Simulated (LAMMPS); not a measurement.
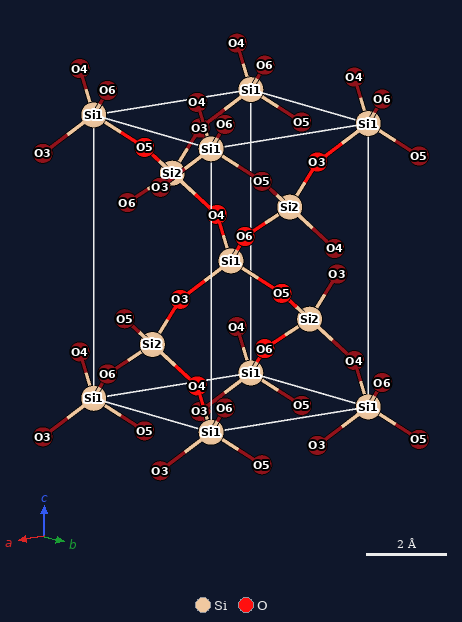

Fig. 1: The input geometry (ball-and-stick view of the cell 2 times as large as that of the calculation, set on its symmetry axes, seen at an oblique angle; neighbours outside the cell are drawn fainter; atoms are numbered from 1 in the order of the input). Near neighbours in the crystal (not all of them lie inside the picture): Si has 4 O at 1.61 Å; O has 2 Si at 1.61 Å.

## Geometry relaxation of SiO2

- system: SiO2 (I-42d, 6 atoms in the cell)
- method: classical potential SiO.1997.vashishta (style vashishta) (LAMMPS 22 Jul 2025 update 4)

The structure derives from an entry of the Crystallography Open Database. The geometry comes from this level: r2SCAN.

Input
```
units metal
boundary p p p
atom_style atomic
read_data data.lmp
pair_style vashishta
pair_coeff * * SiO.1997.vashishta Si O
thermo_style custom step pe press pxx pyy pzz pyz pxz pxy vol fmax
thermo_modify format float %.8f
dump 1 all custom 10 dump.lmp id type x y z fx fy fz
dump_modify 1 sort id format float %.8f
thermo 10
fix 1 all box/relax tri 0.0 vmax 0.001
min_style cg
minimize 0.0 1.0e-6 400 4000
minimize 0.0 1.0e-6 400 4000
unfix 1
undump 1
write_dump all custom end.lmp id type x y z modify sort id format float %.8f
run 0
```

File data.lmp
```
crystal

6 atoms
2 atom types

0.0 5.05974530 xlo xhi
0.0 5.05456103 ylo yhi
0.0 3.49588357 zlo zhi
0.22898754 -2.64436642 -2.52728052 xy xz yz

Masses

1 28.0850
2 15.9990

Atoms

1 1 0.00000000 -0.00000000 0.00000000
2 1 2.52987265 0.00000000 1.74794179
3 2 2.82470169 1.01505121 2.96577573
4 2 1.02735417 0.24858905 1.21783394
5 2 3.55722682 0.24858905 0.53010784
6 2 2.71020792 -1.51222931 2.27804963
```

Machine: 1 thread of AMD EPYC (Zen 5), 32 GiB of memory available, shared host.

Launch command:
```bash
lmp -in in.lmp -log none -nocite
```

Output
```
using 1 OpenMP thread(s) per MPI task
Reading data file ...
  triclinic box = (0 0 0) to (5.0597453 5.054561 3.4958836) with tilt (0.22898754 -2.6443664 -2.5272805)
WARNING: Triclinic box skew is large. LAMMPS will run inefficiently. (src/src/domain.cpp:221)
  1 by 1 by 1 MPI processor grid
  reading atoms ...
  6 atoms
  read_data CPU = 0.000 seconds
Neighbor list info ...
  max neighbors/atom: 2000, page size: 100000
  master list distance cutoff = 7.5
  ghost atom cutoff = 7.5
  binsize = 3.75, bins = 3 3 1
  1 neighbor lists, perpetual/occasional/extra = 1 0 0
  (1) pair vashishta, perpetual
      attributes: full, newton on
      pair build: full/bin/atomonly
      stencil: full/bin/3d
      bin: standard
Setting up cg style minimization ...
  Unit style    : metal
  Current step  : 0
WARNING: Energy due to 6 extra global DOFs will be included in minimizer energies
 (src/src/min.cpp:222)
Per MPI rank memory allocation (min/avg/max) = 4.223 | 4.223 | 4.223 Mbytes
   Step         PotEng         Press           Pxx            Pyy            Pzz            Pyz            Pxz            Pxy           Volume          Fmax
         0  -9.35025749 -11791.33382687 -10235.66169333 -10607.59066615 -14530.74912112 0.00073795 -0.00007975 4104.91178177 89.40649311 0.08640470
        10  -9.36068144 -1905.27979770 -998.20344255 -1211.46429096 -3506.17165959 970.19836015 144.60060157 3192.74643004 87.43759396 0.02463228
        20  -9.36250577 26.25525499 230.45618485 163.87932135 -315.56974123 -47.56129641 -656.45878858 1350.55298346 87.13638370 0.00491995
        30  -9.36284469 -7.51463853 -5.75193023 -6.01023514 -10.78175022 -1.01753936 -7.56773144 4.52089256 87.06126467 0.00065927
        40  -9.36284477 -3.50947371 -3.08618748 -3.12769297 -4.31454067 -0.34747508 0.35682891 0.73419620 87.06174745 0.00008130
        50  -9.36284478 2.52430337 2.44003371 2.46051721 2.67235919 0.25770865 -0.05915908 0.22834268 87.06060682 0.00003461
        60  -9.36284478 -0.32678510 -0.32810600 -0.31171649 -0.34053282 -0.45653559 -0.43574979 -0.06053629 87.06105565 0.00001529
        70  -9.36284478 -0.39510064 -0.39639861 -0.38837543 -0.40052787 0.20653341 0.26205231 -0.01527458 87.06112393 0.00001054
        80  -9.36284478 -0.03701064 -0.04458713 -0.04041199 -0.02603281 0.05867246 0.09085281 -0.05154783 87.06102683 0.00000263
        90  -9.36284478 0.01741554 0.01671477 0.01792268 0.01760917 -0.02753841 -0.02929712 -0.00279424 87.06103344 0.00000096
       100  -9.36284478 -0.02988856 -0.02647539 -0.02758981 -0.03560046 -0.02696579 -0.03931853 0.02527456 87.06104023 0.00000110
       104  -9.36284478 -0.00037121 -0.00074460 -0.00047093 0.00010188 -0.00504298 -0.00467631 -0.00213412 87.06103622 0.00000011
Loop time of 0.00265864 on 1 procs for 104 steps with 6 atoms

100.0% CPU use with 1 MPI tasks x 1 OpenMP threads

Minimization stats:
  Stopping criterion = force tolerance
  Energy initial, next-to-last, final =
     -9.35025748533706  -9.36284478185991  -9.36284478185993
  Force two-norm initial, final = 1.2026805 6.2148258e-07
  Force max component initial, final = 0.81086155 4.0280085e-07
  Final line search alpha, max atom move = 1 4.0280085e-07
  Iterations, force evaluations = 104 180

MPI task timing breakdown:
Section |  min time  |  avg time  |  max time  |%varavg| %total
---------------------------------------------------------------
Pair    | 0.0014011  | 0.0014011  | 0.0014011  |   0.0 | 52.70
Neigh   | 0          | 0          | 0          |   0.0 |  0.00
Comm    | 0.00025413 | 0.00025413 | 0.00025413 |   0.0 |  9.56
Output  | 0.00011585 | 0.00011585 | 0.00011585 |   0.0 |  4.36
Modify  | 0          | 0          | 0          |   0.0 |  0.00
Other   |            | 0.0008875  |            |       | 33.38

Nlocal:              6 ave           6 max           6 min
Histogram: 1 0 0 0 0 0 0 0 0 0
Nghost:            620 ave         620 max         620 min
Histogram: 1 0 0 0 0 0 0 0 0 0
Neighs:              0 ave           0 max           0 min
Histogram: 1 0 0 0 0 0 0 0 0 0
FullNghs:          692 ave         692 max         692 min
Histogram: 1 0 0 0 0 0 0 0 0 0

Total # of neighbors = 692
Ave neighs/atom = 115.33333
Neighbor list builds = 0
Dangerous builds = 0
Setting up cg style minimization ...
  Unit style    : metal
  Current step  : 104
WARNING: Energy due to 6 extra global DOFs will be included in minimizer energies
 (src/src/min.cpp:222)
Per MPI rank memory allocation (min/avg/max) = 5.474 | 5.474 | 5.474 Mbytes
   Step         PotEng         Press           Pxx            Pyy            Pzz            Pyz            Pxz            Pxy           Volume          Fmax
       104  -9.36284478 -0.00037121 -0.00074460 -0.00047093 0.00010188 -0.00504298 -0.00467631 -0.00213412 87.06103622 0.00000011
       105  -9.36284478 0.00037415 0.00032764 0.00056511 0.00022970 0.00037232 0.00132804 -0.00200417 87.06103611 0.00000013
Loop time of 5.378e-05 on 1 procs for 1 steps with 6 atoms

100.4% CPU use with 1 MPI tasks x 1 OpenMP threads

Minimization stats:
  Stopping criterion = force tolerance
  Energy initial, next-to-last, final =
     -9.36284478185993  -9.36284478185993  -9.36284478185994
  Force two-norm initial, final = 6.1890006e-07 2.8817332e-07
  Force max component initial, final = 4.0051382e-07 1.3163535e-07
  Final line search alpha, max atom move = 1 1.3163535e-07
  Iterations, force evaluations = 1 2

MPI task timing breakdown:
Section |  min time  |  avg time  |  max time  |%varavg| %total
---------------------------------------------------------------
Pair    | 2.495e-05  | 2.495e-05  | 2.495e-05  |   0.0 | 46.39
Neigh   | 0          | 0          | 0          |   0.0 |  0.00
Comm    | 4.63e-06   | 4.63e-06   | 4.63e-06   |   0.0 |  8.61
Output  | 0          | 0          | 0          |   0.0 |  0.00
Modify  | 0          | 0          | 0          |   0.0 |  0.00
Other   |            | 2.42e-05   |            |       | 45.00

Nlocal:              6 ave           6 max           6 min
Histogram: 1 0 0 0 0 0 0 0 0 0
Nghost:            660 ave         660 max         660 min
Histogram: 1 0 0 0 0 0 0 0 0 0
Neighs:              0 ave           0 max           0 min
Histogram: 1 0 0 0 0 0 0 0 0 0
FullNghs:          708 ave         708 max         708 min
Histogram: 1 0 0 0 0 0 0 0 0 0

Total # of neighbors = 708
Ave neighs/atom = 118
Neighbor list builds = 0
Dangerous builds = 0
WARNING: No fixes with time integration, atoms won't move
Setting up Verlet run ...
  Unit style    : metal
  Current step  : 105
  Time step     : 0.001
Per MPI rank memory allocation (min/avg/max) = 3.099 | 3.099 | 3.099 Mbytes
   Step         PotEng         Press           Pxx            Pyy            Pzz            Pyz            Pxz            Pxy           Volume          Fmax
       105  -9.36284478 0.00037415 0.00032764 0.00056511 0.00022970 0.00037232 0.00132804 -0.00200417 87.06103611 0.00000013
Loop time of 8.7e-07 on 1 procs for 0 steps with 6 atoms

114.9% CPU use with 1 MPI tasks x 1 OpenMP threads

MPI task timing breakdown:
Section |  min time  |  avg time  |  max time  |%varavg| %total
---------------------------------------------------------------
Pair    | 0          | 0          | 0          |   0.0 |  0.00
Neigh   | 0          | 0          | 0          |   0.0 |  0.00
Comm    | 0          | 0          | 0          |   0.0 |  0.00
Output  | 0          | 0          | 0          |   0.0 |  0.00
Modify  | 0          | 0          | 0          |   0.0 |  0.00
Other   |            | 8.7e-07    |            |       |100.00

Nlocal:              6 ave           6 max           6 min
Histogram: 1 0 0 0 0 0 0 0 0 0
Nghost:            660 ave         660 max         660 min
Histogram: 1 0 0 0 0 0 0 0 0 0
Neighs:              0 ave           0 max           0 min
Histogram: 1 0 0 0 0 0 0 0 0 0
FullNghs:          708 ave         708 max         708 min
Histogram: 1 0 0 0 0 0 0 0 0 0

Total # of neighbors = 708
Ave neighs/atom = 118
Neighbor list builds = 0
Dangerous builds = 0
```

Trajectory as extended XYZ (Å, eV, eV/Å), 13 frames, from step=0 to step=105
```
6
Lattice="5.0597 0.0000 0.0000 0.2290 5.0546 0.0000 -2.6444 -2.5273 3.4959" Properties=species:S:1:pos:R:3:forces:R:3 step=0 energy=-9.35026 pressure_GPa=-1.18
Si    0.0000    0.0000    0.0000    0.0000   0.0000   0.0000
Si    2.5299    0.0000    1.7479    0.0000   0.0000   0.0000
O     2.8247    1.0151    2.9658   -0.0597   0.0625  -0.0864
O     1.0274    0.2486    1.2178    0.0597  -0.0625  -0.0864
O     3.5572    0.2486    0.5301    0.0597  -0.0625   0.0864
O     2.7102   -1.5122    2.2780   -0.0597   0.0625   0.0864
6
Lattice="5.0298 0.0000 0.0000 0.2512 5.0229 0.0000 -2.6413 -2.5203 3.4609" Properties=species:S:1:pos:R:3:forces:R:3 step=10 energy=-9.36068 pressure_GPa=-0.19
Si    0.0149    0.0160    0.0174   -0.0026   0.0069  -0.0023
Si    2.5295    0.0112    1.7479   -0.0032  -0.0118  -0.0035
O     2.8262    1.0179    2.9526   -0.0160   0.0246  -0.0198
O     1.0380    0.2590    1.2221    0.0220  -0.0145  -0.0166
O     3.5529    0.2606    0.5434    0.0188  -0.0221   0.0227
O     2.7007   -1.4919    2.2738   -0.0190   0.0168   0.0195
6
Lattice="5.0349 0.0000 0.0000 0.3013 5.0252 0.0000 -2.6616 -2.5130 3.4439" Properties=species:S:1:pos:R:3:forces:R:3 step=20 energy=-9.36251 pressure_GPa=0.00
Si    0.0126    0.0147    0.0261    0.0036  -0.0024   0.0012
Si    2.5325    0.0141    1.7480   -0.0036   0.0023   0.0009
O     2.8421    1.0251    2.9461   -0.0049   0.0016  -0.0014
O     1.0420    0.2603    1.2243    0.0009  -0.0041  -0.0006
O     3.5585    0.2603    0.5497    0.0048  -0.0015   0.0005
O     2.6904   -1.4874    2.2714   -0.0008   0.0040  -0.0006
6
Lattice="5.0376 0.0000 0.0000 0.3429 5.0258 0.0000 -2.6899 -2.5128 3.4387" Properties=species:S:1:pos:R:3:forces:R:3 step=30 energy=-9.36284 pressure_GPa=-0.00
Si    0.0112    0.0143    0.0286   -0.0004   0.0002   0.0002
Si    2.5299    0.0144    1.7479    0.0007   0.0001   0.0003
O     2.8462    1.0240    2.9454   -0.0001   0.0001  -0.0002
O     1.0400    0.2611    1.2260    0.0001  -0.0002  -0.0003
O     3.5588    0.2614    0.5505   -0.0001  -0.0001  -0.0001
O     2.6750   -1.4888    2.2699   -0.0001  -0.0001   0.0000
6
Lattice="5.0376 0.0000 0.0000 0.3429 5.0259 0.0000 -2.6902 -2.5129 3.4387" Properties=species:S:1:pos:R:3:forces:R:3 step=40 energy=-9.36284 pressure_GPa=-0.00
Si    0.0111    0.0143    0.0286    0.0000   0.0000   0.0000
Si    2.5299    0.0144    1.7479    0.0000   0.0000   0.0000
O     2.8461    1.0240    2.9454    0.0000   0.0000   0.0000
O     1.0400    0.2611    1.2260    0.0000   0.0000   0.0000
O     3.5588    0.2613    0.5505    0.0000  -0.0001   0.0000
O     2.6748   -1.4889    2.2699   -0.0001   0.0000   0.0000
6
Lattice="5.0375 0.0000 0.0000 0.3429 5.0258 0.0000 -2.6902 -2.5129 3.4387" Properties=species:S:1:pos:R:3:forces:R:3 step=50 energy=-9.36284 pressure_GPa=0.00
Si    0.0111    0.0144    0.0286    0.0000   0.0000   0.0000
Si    2.5299    0.0144    1.7479    0.0000   0.0000   0.0000
O     2.8461    1.0240    2.9454    0.0000   0.0000   0.0000
O     1.0400    0.2611    1.2260    0.0000   0.0000   0.0000
O     3.5587    0.2612    0.5505    0.0000   0.0000   0.0000
O     2.6748   -1.4889    2.2699    0.0000   0.0000   0.0000
6
Lattice="5.0376 0.0000 0.0000 0.3430 5.0259 0.0000 -2.6902 -2.5129 3.4387" Properties=species:S:1:pos:R:3:forces:R:3 step=60 energy=-9.36284 pressure_GPa=-0.00
Si    0.0111    0.0143    0.0286    0.0000   0.0000   0.0000
Si    2.5299    0.0144    1.7479    0.0000   0.0000   0.0000
O     2.8461    1.0240    2.9454    0.0000   0.0000   0.0000
O     1.0399    0.2611    1.2260    0.0000   0.0000   0.0000
O     3.5587    0.2612    0.5505    0.0000   0.0000   0.0000
O     2.6747   -1.4889    2.2699    0.0000   0.0000   0.0000
6
Lattice="5.0376 0.0000 0.0000 0.3430 5.0259 0.0000 -2.6902 -2.5129 3.4387" Properties=species:S:1:pos:R:3:forces:R:3 step=70 energy=-9.36284 pressure_GPa=-0.00
Si    0.0111    0.0143    0.0286    0.0000   0.0000   0.0000
Si    2.5299    0.0144    1.7479    0.0000   0.0000   0.0000
O     2.8461    1.0240    2.9454    0.0000   0.0000   0.0000
O     1.0399    0.2611    1.2260    0.0000   0.0000   0.0000
O     3.5587    0.2612    0.5505    0.0000   0.0000   0.0000
O     2.6747   -1.4889    2.2699    0.0000   0.0000   0.0000
6
Lattice="5.0376 0.0000 0.0000 0.3430 5.0259 0.0000 -2.6902 -2.5129 3.4387" Properties=species:S:1:pos:R:3:forces:R:3 step=80 energy=-9.36284 pressure_GPa=-0.00
Si    0.0111    0.0143    0.0286    0.0000   0.0000   0.0000
Si    2.5299    0.0144    1.7479    0.0000   0.0000   0.0000
O     2.8462    1.0240    2.9454    0.0000   0.0000   0.0000
O     1.0399    0.2612    1.2260    0.0000   0.0000   0.0000
O     3.5587    0.2612    0.5505    0.0000   0.0000   0.0000
O     2.6747   -1.4889    2.2699    0.0000   0.0000   0.0000
6
Lattice="5.0376 0.0000 0.0000 0.3430 5.0259 0.0000 -2.6902 -2.5129 3.4387" Properties=species:S:1:pos:R:3:forces:R:3 step=90 energy=-9.36284 pressure_GPa=0.00
Si    0.0111    0.0143    0.0286    0.0000   0.0000   0.0000
Si    2.5299    0.0143    1.7479    0.0000   0.0000   0.0000
O     2.8462    1.0240    2.9454    0.0000   0.0000   0.0000
O     1.0399    0.2612    1.2260    0.0000   0.0000   0.0000
O     3.5587    0.2612    0.5505    0.0000   0.0000   0.0000
O     2.6747   -1.4889    2.2699    0.0000   0.0000   0.0000
6
Lattice="5.0376 0.0000 0.0000 0.3429 5.0259 0.0000 -2.6902 -2.5129 3.4387" Properties=species:S:1:pos:R:3:forces:R:3 step=100 energy=-9.36284 pressure_GPa=-0.00
Si    0.0111    0.0143    0.0286    0.0000   0.0000   0.0000
Si    2.5299    0.0143    1.7479    0.0000   0.0000   0.0000
O     2.8462    1.0240    2.9454    0.0000   0.0000   0.0000
O     1.0399    0.2612    1.2260    0.0000   0.0000   0.0000
O     3.5587    0.2612    0.5505    0.0000   0.0000   0.0000
O     2.6747   -1.4889    2.2699    0.0000   0.0000   0.0000
6
Lattice="5.0376 0.0000 0.0000 0.3430 5.0259 0.0000 -2.6902 -2.5129 3.4387" Properties=species:S:1:pos:R:3:forces:R:3 step=104 energy=-9.36284 pressure_GPa=-0.00
Si    0.0111    0.0143    0.0286    0.0000   0.0000   0.0000
Si    2.5299    0.0143    1.7479    0.0000   0.0000   0.0000
O     2.8462    1.0240    2.9454    0.0000   0.0000   0.0000
O     1.0399    0.2612    1.2260    0.0000   0.0000   0.0000
O     3.5587    0.2612    0.5505    0.0000   0.0000   0.0000
O     2.6747   -1.4889    2.2699    0.0000   0.0000   0.0000
6
Lattice="5.0376 0.0000 0.0000 0.3430 5.0259 0.0000 -2.6902 -2.5129 3.4387" Properties=species:S:1:pos:R:3:forces:R:3 step=105 energy=-9.36284 pressure_GPa=0.00
Si    2.7013    2.5273    3.4673    0.0000   0.0000   0.0000
Si    2.5299    0.0143    1.7479    0.0000   0.0000   0.0000
O     2.8462    1.0240    2.9454    0.0000   0.0000   0.0000
O     1.0399    0.2612    1.2260    0.0000   0.0000   0.0000
O     3.5587    0.2612    0.5505    0.0000   0.0000   0.0000
O     2.6747   -1.4889    2.2699    0.0000   0.0000   0.0000
```

Key numbers

```tsv
quantity	value
outcome	converged
space group (tolerance 0.01 Å)	I-42d (122)
potential energy	−9.3628 eV
pressure	0.00 GPa
final volume	87.06 Å³
final cell	a = 5.038 Å, b = 5.038 Å, c = 5.038 Å, α = 122.28°, β = 122.28°, γ = 86.10°
peak memory	0.029 GiB
```

Timing: the LAMMPS run behind this (6 atoms in its input) needed 0.12 s (wall time) on one thread of AMD EPYC 9R45 (Zen 5). The machine was shared with other jobs, which can slow a run.
